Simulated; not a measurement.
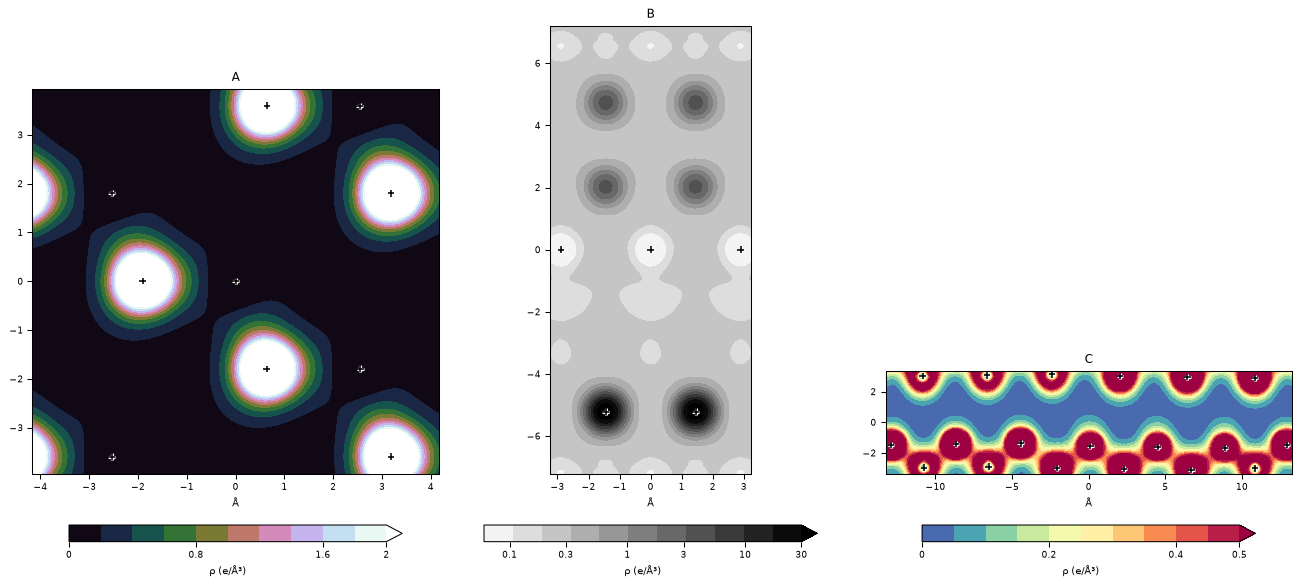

The valence charge density (pseudo) of 3 systems, each on a plane through atoms (crosses mark nuclei in the plane).

Method: DFT PBE, scalar-relativistic, plane waves, PAW.

System 1: InGaSbP (interface cell), the (110) plane of the calculation cell. 

```cif
data_structure
_symmetry_space_group_name_H-M 'P 1'
_symmetry_Int_Tables_number 1
_cell_length_a 4.2144
_cell_length_b 4.2144
_cell_length_c 25.8123
_cell_angle_alpha 119.330
_cell_angle_beta 60.670
_cell_angle_gamma 120.000
_cell_volume 327.43
loop_
_atom_site_label
_atom_site_type_symbol
_atom_site_fract_x
_atom_site_fract_y
_atom_site_fract_z
_atom_site_occupancy
P1 P 0.96506 0.03494 0.01747 1
In1 In 0.21750 0.78250 0.05792 1
P2 P 0.97486 0.02514 0.17924 1
In2 In 0.22732 0.77268 0.21967 1
P3 P 0.98446 0.01554 0.34110 1
In3 In 0.23653 0.76347 0.38173 1
Sb1 Sb 0.96722 0.03278 0.51639 1
Ga1 Ga 0.20851 0.79149 0.56241 1
Sb2 Sb 0.95720 0.04280 0.68807 1
Ga2 Ga 0.19854 0.80146 0.73407 1
Sb3 Sb 0.94763 0.05237 0.85952 1
Ga3 Ga 0.18872 0.81128 0.90564 1
```

System 2: AlNi (interface cell), the (010) plane of the calculation cell. Computed pressure about −2 GPa in this cell; computed without spin polarisation.

```xyz
20
Lattice="2.8931 0.0000 0.0000 0.0000 6.4691 0.0000 0.0000 0.0000 13.7305" Properties=species:S:1:pos:R:3 pbc="T T T"
Al    0.0000    2.5877    0.8170
Al    0.0000    5.1959    2.3228
Al    0.0000    1.3094    3.5747
Al    0.0000    3.8839    4.7611
Ni    1.4465    4.5578    0.5311
Ni    1.4465    0.6109    1.6788
Ni    1.4465    3.1840    2.8387
Ni    1.4465    5.8753    4.2400
Ni    1.4465    1.9942    5.5510
Al    0.0000    6.3812    6.1941
Al    0.0000    5.8222   12.7580
Al    0.0000    1.9614   11.2522
Al    0.0000    4.5439   10.0002
Al    0.0000    0.6494    8.8139
Ni    1.4465    1.3232   13.0439
Ni    1.4465    3.8454   11.8961
Ni    1.4465    6.4186   10.7363
Ni    1.4465    2.6408    9.3350
Ni    1.4465    5.2288    8.0240
Al    0.0000    3.1466    7.3808
```

System 3: Al16N15 (cell with a defect), the (010) plane of the calculation cell. Spin-polarised.

Q: Which map belongs to which system?

A: Panel A is system 3, Al16N15: the plane holds Al and N. Al–N (1.90 Å): ρ is about 0.67 e/Å³ halfway. Panel B is system 2, AlNi: the plane holds Al and Ni. Panel C is system 1, InGaSbP: the plane holds P, In, Sb and Ga. Ga–P (2.38 Å): the density is about 0.52 e/Å³ at the midpoint.

Wall-clock times: PBE relaxation (31 atoms), 64 s on 4 threads; PBE cell relaxation (2 runs, 12 to 20 atoms), 12 to 29 min each on 1 to 4 threads. They ran on Arm Neoverse V1. Launch command of the longest: `dft run input.yaml --threads 1 --pin off --max-ram 2560MiB --backend cpu --events-out ev --progress --plain --runs-dir out`. The times give a sense of scale, and aren't a controlled comparison. The hosts were shared, so the times are rough. The program was a development build.
